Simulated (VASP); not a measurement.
# Geometry relaxation of Sn

The run: geometry relaxation of Sn (1 atom in the cell). Method and program: Kohn-Sham DFT of a periodic cell, PBE, VASP PAW PBE potentials, recommended, no spin polarisation (VASP 6.6.1).

The structure derives from an entry of the Crystallography Open Database.

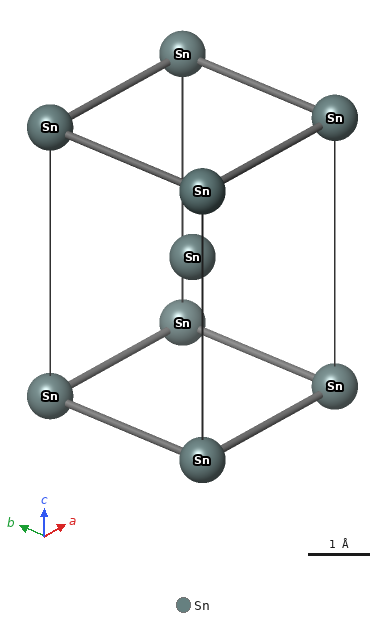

The structure as given in the input (ball-and-stick view of the cell 2 times as large as that of the calculation, set on its symmetry axes, seen at an oblique angle).

### Summary

| quantity | value |
| --- | --- |
| outcome | converged |
| space group (tolerance 0.01 Å) | I4/mmm (139) |
| electrons treated | 14 |
| free energy | −3.7861 eV |
| Fermi energy | 7.798 eV |
| gap on the k-point mesh | none (metallic) |
| pressure | −0.01 GPa |
| final volume | 27.97 Å³ |
| largest force (length of the vector) at the end | under 0.001 eV/Å |
| final cell | a = 3.453 Å, b = 3.453 Å, c = 3.453 Å, α = 122.41°, β = 122.41°, γ = 85.87° |
| hardware | 1 thread of Intel Xeon (Granite Rapids), 176 GiB of memory available, shared host |
| wall time | 97 s |
| peak memory | 0.3 GiB |

### INCAR
```
PREC     = Accurate       # precision mode
ENCUT    = 520            # plane-wave cutoff, eV
EDIFF    = 1E-7           # SCF threshold, eV
ISMEAR   = 0              # smearing method
SIGMA    = 0.1            # smearing width, eV
LREAL    = F              # projectors in reciprocal space
LASPH    = T              # aspherical terms in the spheres
NELM     = 120            # most SCF steps
ALGO     = Normal         # electronic algorithm
ISIF     = 3              # what is computed and relaxed
LWAVE    = F              # write WAVECAR
LCHARG   = F              # write CHGCAR
GGA      = PE             # functional
IBRION   = 2              # ionic algorithm
NSW      = 60             # ionic steps
EDIFFG   = -0.005         # ionic threshold
POTIM    = 0.3            # step
```

### KPOINTS
```
Automatic mesh
0
Gamma
  19 19 19
```

### POSCAR
```
Sn                                      
1.0
   -1.6635705927      1.6635705927      2.5285368258
    1.6635705927     -1.6635705927      2.5285368258
    1.6635705927      1.6635705927     -2.5285368258
  Sn            
     1
Direct
     0.0000000000000000    0.0000000000000000    0.0000000000000000
```

Launch command:
```bash
cat potpaw_PBE.64/Sn_d/POTCAR > POTCAR
mpirun -np 1 vasp_std > vasp.out
```

### OSZICAR
```
N       E                     dE             d eps       ncg     rms          rms(c)
DAV:   1     0.728055962637E+02    0.72806E+02   -0.76259E+03 12261   0.188E+03
DAV:   2     0.590952892554E+00   -0.72215E+02   -0.70571E+02 12519   0.335E+02
DAV:   3    -0.369968301560E+01   -0.42906E+01   -0.42581E+01 13741   0.748E+01
DAV:   4    -0.379389590654E+01   -0.94213E-01   -0.94169E-01 13742   0.120E+01
DAV:   5    -0.379753383724E+01   -0.36379E-02   -0.36378E-02 14697   0.223E+00    0.124E+00
DAV:   6    -0.378900115257E+01    0.85327E-02   -0.10991E-02 14478   0.192E+00    0.687E-01
DAV:   7    -0.378618415296E+01    0.28170E-02   -0.73905E-03 14218   0.152E+00    0.893E-02
DAV:   8    -0.378607015100E+01    0.11400E-03   -0.62850E-04 13882   0.489E-01    0.216E-02
DAV:   9    -0.378606928918E+01    0.86182E-06   -0.11653E-05 15327   0.487E-02    0.158E-02
DAV:  10    -0.378606930491E+01   -0.15729E-07   -0.35303E-06 14158   0.306E-02    0.148E-03
DAV:  11    -0.378606943537E+01   -0.13046E-06   -0.14904E-07  8553   0.718E-03    0.315E-04
DAV:  12    -0.378606930646E+01    0.12891E-06   -0.23437E-08  6971   0.232E-03    0.266E-04
DAV:  13    -0.378606934087E+01   -0.34413E-07   -0.13342E-08  6800   0.217E-03
   1 F= -.37860693E+01 E0= -.37847211E+01  d E =-.378607E+01
       N       E                     dE             d eps       ncg     rms          rms(c)
DAV:   1    -0.378615400834E+01   -0.84702E-04   -0.16541E-03 14398   0.848E-01    0.487E-02
DAV:   2    -0.378608695382E+01    0.67055E-04   -0.10004E-04 14122   0.214E-01    0.214E-02
DAV:   3    -0.378607266527E+01    0.14289E-04   -0.41080E-05 17710   0.128E-01    0.257E-03
DAV:   4    -0.378607298689E+01   -0.32162E-06   -0.98981E-07 13663   0.149E-02    0.701E-04
DAV:   5    -0.378607317805E+01   -0.19116E-06   -0.32550E-08  6774   0.209E-03    0.351E-04
DAV:   6    -0.378607331282E+01   -0.13477E-06   -0.23718E-08  6476   0.260E-03    0.550E-05
DAV:   7    -0.378607327433E+01    0.38494E-07   -0.41841E-09  6404   0.896E-04
   2 F= -.37860733E+01 E0= -.37847257E+01  d E =-.393345E-05
```

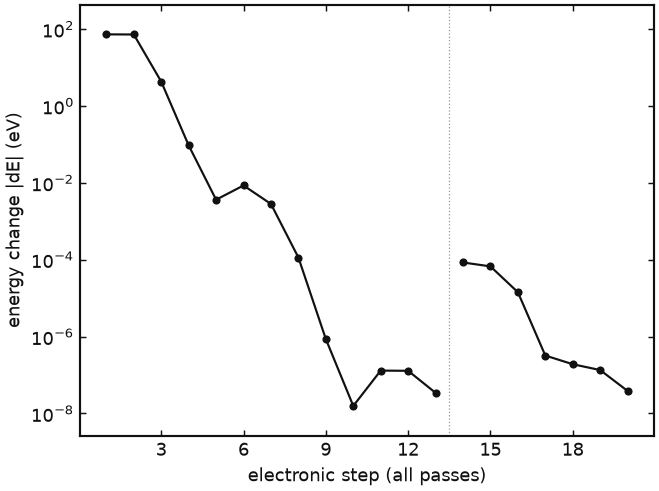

Convergence of the self-consistent field: energy change |dE| against the electronic step. Each stretch between dotted lines is the SCF of one geometry step of a relaxation. The 2 ionic steps take 7 to 13 electronic steps each. The density is held fixed in the first few steps, and dE rises again when its update begins.

### Parts of OUTCAR
```
PREC = Accurate
   ENCUT = 520
   EDIFF = 1E-7
   ISMEAR = 0
   LREAL = F
   LASPH = T
   NELM = 120
   ISIF = 3
   GGA = PE
   IBRION = 2
   NSW = 60
   EDIFFG = -0.005
   POTIM = 0.3

 ion  position               nearest neighbor table
   1  0.000  0.000  0.000-

  LATTYP: Found a body centered tetragonal cell.
 ALAT       =     3.3271411854
 C/A-ratio  =     1.5199456139

  Lattice vectors:

 A1 = (  -1.6635705927,   1.6635705927,   2.5285368258)
 A2 = (   1.6635705927,  -1.6635705927,   2.5285368258)
 A3 = (   1.6635705927,   1.6635705927,  -2.5285368258)

Analysis of symmetry for initial positions (statically):
=====================================================================
 Subroutine PRICEL returns:
 Original cell was already a primitive cell.

 Routine SETGRP: Setting up the symmetry group for a
 body centered tetragonal supercell.

 Subroutine GETGRP returns: Found 16 space group operations
 (whereof 16 operations were pure point group operations)
 out of a pool of 16 trial point group operations.

The static configuration has the point symmetry D_4h.

Analysis of symmetry for dynamics (positions and initial velocities):
=====================================================================
 Subroutine PRICEL returns:
 Original cell was already a primitive cell.

 Routine SETGRP: Setting up the symmetry group for a
 body centered tetragonal supercell.

 Subroutine GETGRP returns: Found 16 space group operations
 (whereof 16 operations were pure point group operations)
 out of a pool of 16 trial point group operations.

The dynamic configuration has the point symmetry D_4h.

 Subroutine INISYM returns: Found 16 space group operations
 (whereof 16 operations are pure point group operations),
 and found     1 'primitive' translations

----------------------------------------------------------------------------------------

                                     Primitive cell

  volume of cell :      27.9906

  direct lattice vectors                    reciprocal lattice vectors
    -1.663570593  1.663570593  2.528536826     0.000000000  0.300558330  0.197742819
     1.663570593 -1.663570593  2.528536826     0.300558330  0.000000000  0.197742819
     1.663570593  1.663570593 -2.528536826     0.300558330  0.300558330  0.000000000

  length of vectors
     3.453756319  3.453756319  3.453756319     0.359774280  0.359774280  0.425053667

  position of ions in fractional coordinates (direct lattice)
     0.000000000  0.000000000  0.000000000

  ion indices of the primitive-cell ions
   primitive index   ion index
                 1           1

----------------------------------------------------------------------------------------

 KPOINTS: Automatic mesh

Automatic generation of k-mesh.
 Grid dimensions read from file:
 generate k-points for:   19   19   19

 Generating k-lattice:

  Cartesian coordinates                     Fractional coordinates (reciprocal lattice)
     0.000000000  0.015818859  0.010407517     0.052631579 -0.000000000  0.000000000
     0.015818859  0.000000000  0.010407517    -0.000000000  0.052631579  0.000000000
     0.015818859  0.015818859  0.000000000     0.000000000  0.000000000  0.052631579

  Length of vectors
     0.018935488  0.018935488  0.022371246

  Shift w.r.t. Gamma in fractional coordinates (k-lattice)
     0.000000000  0.000000000  0.000000000

 Subroutine IBZKPT returns following result:
 ===========================================

 Found    550 irreducible k-points:

 Following reciprocal coordinates:
            Coordinates               Weight
  0.000000  0.000000  0.000000      1.000000
  0.052632  0.000000 -0.000000      8.000000
  0.105263  0.000000 -0.000000      8.000000
  0.157895  0.000000 -0.000000      8.000000
  0.210526 -0.000000  0.000000      8.000000
  0.263158  0.000000 -0.000000      8.000000
  0.315789  0.000000  0.000000      8.000000
  0.368421  0.000000 -0.000000      8.000000
  0.421053 -0.000000  0.000000      8.000000
  0.473684  0.000000 -0.000000      8.000000
  0.052632  0.052632 -0.000000      8.000000
  0.105263  0.052632 -0.000000     16.000000
  0.157895  0.052632 -0.000000     16.000000
  0.210526  0.052632 -0.000000     16.000000
  0.263158  0.052632 -0.000000     16.000000
  0.315789  0.052632 -0.000000     16.000000
  0.368421  0.052632 -0.000000     16.000000
  0.421053  0.052632 -0.000000     16.000000
  0.473684  0.052632 -0.000000     16.000000
 -0.473684  0.052632 -0.000000     16.000000
 -0.421053  0.052632 -0.000000     16.000000
 -0.368421  0.052632  0.000000     16.000000
 -0.315789  0.052632  0.000000     16.000000
 -0.263158  0.052632  0.000000     16.000000
 [... further k-points ...]
   k-points           NKPTS =    550   k-points in BZ     NKDIM =    550   number of bands    NBANDS=     11
   number of dos      NEDOS =    301   number of ions     NIONS =      1
   total plane-waves  NPLWV =  21952
   dimension x,y,z NGX =    28 NGY =   28 NGZ =   28
   dimension x,y,z NGXF=    56 NGYF=   56 NGZF=   56
   ions per type =               1
   NGX,Y,Z   is equivalent  to a cutoff of  13.48, 13.48, 13.48 a.u.
   NGXF,Y,Z  is equivalent  to a cutoff of  26.96, 26.96, 26.96 a.u.
 SYSTEM =  unknown system
   PREC   = accura    normal or accurate (medium, high low for compatibility)
   ISTART =      0    job   : 0-new  1-cont  2-samecut
   ICHARG =      2    charge: 1-file 2-atom 10-const
   ISPIN  =      1    spin polarized calculation?
   LNONCOLLINEAR =      F non collinear calculations
   LSORBIT =      F    spin-orbit coupling
   LASPH  =      T    aspherical Exc in radial PAW
   ENCUT  =  520.0 eV  38.22 Ry    6.18 a.u.   6.42  6.42  6.42*2*pi/ulx,y,z
   NELM   =    120;   NELMIN=  2; NELMDL= -5     # of ELM steps
   EDIFF  = 0.1E-06   stopping-criterion for ELM
   LREAL  =      F    real-space projection
   EDIFFG = -.5E-02   stopping-criterion for IOM
   NSW    =     60    number of steps for IOM
   IBRION =      2    ionic relax: 0-MD 1-quasi-New 2-CG
   NFREE  =      1    steps in history (QN), initial steepest desc. (CG)
   ISIF   =      3    stress and relaxation
   ISYM   =      2    0-nonsym 1-usesym 2-fastsym
   POTIM  = 0.3000    time-step for ionic-motion
   TEBEG  =    0.0;   TEEND  =   0.0 temperature during run
   PSTRESS=    0.0 pullay stress
   NELECT =      14.0000    total number of electrons
   NUPDOWN=      -1.0000    fix difference up-down
   EMIN   =  10.00;   EMAX   =-10.00  energy-range for DOS
   EFERMI =   0.00;   METHOD = LEGACY
   ISMEAR =     0;   SIGMA  =   0.10  broadening in eV -4-tet -1-fermi 0-gaus
   EFERMI_NEDOS =   21; number of points for ismear=-14 and -15
   IALGO  =     38    algorithm
   IMIX   =      4    mixing-type and parameters
     AMIX     =   0.40;   BMIX     =  1.00
     AMIX_MAG =   1.60;   BMIX_MAG =  1.00
  volume/ion in A,a.u.               =      27.99       188.89
  Fermi-wavevector in a.u.,A,eV,Ry     =   1.299512  2.455721 22.976583  1.688731
  Thomas-Fermi vector in A             =   2.430771
   LORBIT       =      0    0 simple, 1 ext, 2 COOP (PROOUT), +10 PAW based schemes
   GGA     = PE    functional components
   LHFCALC =     F    Hartree Fock is set to
   AEXX    =    0.0000 exact exchange contribution
   IVDW    =     0    specifies the selected vdW correction
   LEPSILON=     F    determine dielectric tensor
   LRPA    =     F    only Hartree local field effects (RPA)
 conjugate gradient relaxation of ions
 non-spin polarized calculation
 Gauss-broadening in eV      SIGMA  =   0.10
  energy-cutoff  :      520.00
  volume of cell :       27.99
 maximum number of plane-waves:       773
 NGX is ok and might be reduce to    28
   NGX = 13   NGY = 13   NGZ = 13

--------------------------------------- Ionic step        1  -------------------------------------------

 number of electron      13.9999998 magnetization

 Free energy of the ion-electron system (eV)
  ---------------------------------------------------
  ext. energy  EPLUGINS =         0.00000000
  ---------------------------------------------------
  free energy    TOTEN  =        -3.78606934 eV

  energy without entropy =       -3.78337290  energy(sigma->0) =       -3.78472112

------------------------ aborting loop because EDIFF is reached ----------------------------------------

  FORCE on cell =-STRESS in cart. coord.  units (eV):
  Direction    XX          YY          ZZ          XY          YZ          ZX
  --------------------------------------------------------------------------------------
  -------------------------------------------------------------------------------------
  Total       -0.0081097     -0.0081097     -0.0091662      0.0000000      0.0000000      0.0000000
  in kB       -0.4641984     -0.4641984     -0.5246736      0.0000000      0.0000000      0.0000000
  external PRESSURE =      -0.4843568 kB  Pullay stress =       0.0000000 kB

 VOLUME and BASIS-vectors are now :
 -----------------------------------------------------------------------------
  energy-cutoff  :      520.00
  volume of cell :       27.99
      direct lattice vectors                 reciprocal lattice vectors
    -1.663570593  1.663570593  2.528536826     0.000000000  0.300558330  0.197742819
     1.663570593 -1.663570593  2.528536826     0.300558330  0.000000000  0.197742819
     1.663570593  1.663570593 -2.528536826     0.300558330  0.300558330  0.000000000

 POSITION                                       TOTAL-FORCE (eV/Angst)
 -----------------------------------------------------------------------------------
      0.00000      0.00000      0.00000        -0.000000      0.000000      0.000000
 -----------------------------------------------------------------------------------
    total drift:                               -0.000000     -0.000000     -0.000000

  FREE ENERGIE OF THE ION-ELECTRON SYSTEM (eV)
  ---------------------------------------------------
  free  energy   TOTEN  =        -3.7860693409 eV

  energy  without entropy=       -3.7833728966  energy(sigma->0) =       -3.78472112

--------------------------------------- Ionic step        2  -------------------------------------------

 number of electron      13.9999999 magnetization

 Free energy of the ion-electron system (eV)
  ---------------------------------------------------
  ext. energy  EPLUGINS =         0.00000000
  ---------------------------------------------------
  free energy    TOTEN  =        -3.78607327 eV

  energy without entropy =       -3.78337804  energy(sigma->0) =       -3.78472566

 E-fermi :   7.7985     XC(G=0): -10.2294     alpha+bet :-12.9218

 val. band max:        7.7953961045   @ k =  -0.3684   0.2105   0.0000
 cond. band min:       7.8011399093   @ k =  -0.0526   0.2632   0.0526
 fundamental gap:      0.0057438048
 Fermi energy:         7.7984701368

 k-point     1 :       0.0000    0.0000    0.0000
  band No.  band energies     occupation
      1     -13.7858      2.00000
      2     -13.7399      2.00000
      3     -13.7399      2.00000
      4     -13.7118      2.00000
      5     -13.6606      2.00000
      6      -3.1342      2.00000
      7      15.2533      0.00000
      8      15.2533      0.00000
      9      15.2915      0.00000
     10      18.4274      0.00000
     11      19.2752      0.00000

 k-point     2 :       0.0526    0.0000   -0.0000
  band No.  band energies     occupation
      1     -13.7835      2.00000
      2     -13.7396      2.00000
      3     -13.7380      2.00000
      4     -13.7113      2.00000
      5     -13.6612      2.00000
      6      -3.0785      2.00000
      7      14.6266      0.00000
      8      15.1571      0.00000
      9      15.1933      0.00000
     10      18.0170      0.00000
     11      19.5231      0.00000

 k-point     3 :       0.1053    0.0000   -0.0000
  band No.  band energies     occupation
      1     -13.7775      2.00000
      2     -13.7394      2.00000
      3     -13.7327      2.00000
      4     -13.7086      2.00000
      5     -13.6627      2.00000
      6      -2.9110      2.00000
      7      13.2125      0.00000
      8      14.8404      0.00000
      9      15.0367      0.00000
     10      17.6848      0.00000
     11      19.7907      0.00000

 k-point     4 :       0.1579    0.0000   -0.0000
  band No.  band energies     occupation
      1     -13.7705      2.00000
      2     -13.7406      2.00000
      3     -13.7259      2.00000
      4     -13.7010      2.00000
      5     -13.6637      2.00000
      6      -2.6319      2.00000
      7      11.5844      0.00000
      8      14.4327      0.00000
      9      14.8323      0.00000
     10      17.4736      0.00000
     11      19.4560      0.00000

 k-point     5 :       0.2105   -0.0000    0.0000
  band No.  band energies     occupation
      1     -13.7649      2.00000
      2     -13.7438      2.00000
      3     -13.7204      2.00000
      4     -13.6868      2.00000
      5     -13.6620      2.00000
      6      -2.2414      2.00000
      7       9.9465      0.00000
      8      14.0095      0.00000
      9      14.6228      0.00000
     10      17.3230      0.00000
     11      18.9018      0.00000

 [... the levels of 18 k-points are left out ...]

 k-point    24 :      -0.2632    0.0526    0.0000
  band No.  band energies     occupation
      1     -13.7560      2.00000
      2     -13.7492      2.00000
      3     -13.7180      2.00000
      4     -13.6744      2.00000
      5     -13.6589      2.00000
      6      -1.8529      2.00000
      7       8.8753      0.00000
      8      13.2513      0.00000
      9      14.3923      0.00000
     10      17.4373      0.00000
     11      19.2012      0.00000

 [... further k-points ...]

------------------------ aborting loop because EDIFF is reached ----------------------------------------

  FORCE on cell =-STRESS in cart. coord.  units (eV):
  Direction    XX          YY          ZZ          XY          YZ          ZX
  --------------------------------------------------------------------------------------
  -------------------------------------------------------------------------------------
  Total       -0.0015988     -0.0015988     -0.0023816      0.0000000     -0.0000000      0.0000000
  in kB       -0.0915811     -0.0915811     -0.1364211      0.0000000     -0.0000000      0.0000000
  external PRESSURE =      -0.1065278 kB  Pullay stress =       0.0000000 kB

 VOLUME and BASIS-vectors are now :
 -----------------------------------------------------------------------------
  energy-cutoff  :      520.00
  volume of cell :       27.97
      direct lattice vectors                 reciprocal lattice vectors
    -1.663180086  1.663180086  2.527865950     0.000000000  0.300628900  0.197795298
     1.663180086 -1.663180086  2.527865950     0.300628900  0.000000000  0.197795298
     1.663180086  1.663180086 -2.527865950     0.300628900  0.300628900  0.000000000

 POSITION                                       TOTAL-FORCE (eV/Angst)
 -----------------------------------------------------------------------------------
      3.32636      0.00000      0.00000        -0.000000     -0.000000     -0.000000
 -----------------------------------------------------------------------------------
    total drift:                                0.000000     -0.000000     -0.000000

  FREE ENERGIE OF THE ION-ELECTRON SYSTEM (eV)
  ---------------------------------------------------
  free  energy   TOTEN  =        -3.7860732743 eV

  energy  without entropy=       -3.7833780361  energy(sigma->0) =       -3.78472566

 reached required accuracy - stopping structural energy minimisation
```

### CONTCAR
```
Sn
   1.00000000000000
    -1.6631800860203922    1.6631800860203922    2.5278659500635614
     1.6631800860203922   -1.6631800860203922    2.5278659500635614
     1.6631800860203922    1.6631800860203922   -2.5278659500635614
  Sn
     1
Direct
     0.0000000000000000    1.0000000000000000    1.0000000000000000

  0.00000000E+00  0.00000000E+00  0.00000000E+00
```

### Trajectory as extended XYZ (Å, eV, eV/Å), 2 frames, from step=0 to step=1
```
1
Lattice="-1.6636 1.6636 2.5285 1.6636 -1.6636 2.5285 1.6636 1.6636 -2.5285" Properties=species:S:1:pos:R:3:forces:R:3 step=0 energy=-3.78607
Sn    0.0000    0.0000    0.0000    0.0000   0.0000   0.0000
1
Lattice="-1.6632 1.6632 2.5279 1.6632 -1.6632 2.5279 1.6632 1.6632 -2.5279" Properties=species:S:1:pos:R:3:forces:R:3 step=1 energy=-3.78607
Sn    3.3264    0.0000    0.0000    0.0000   0.0000   0.0000
```
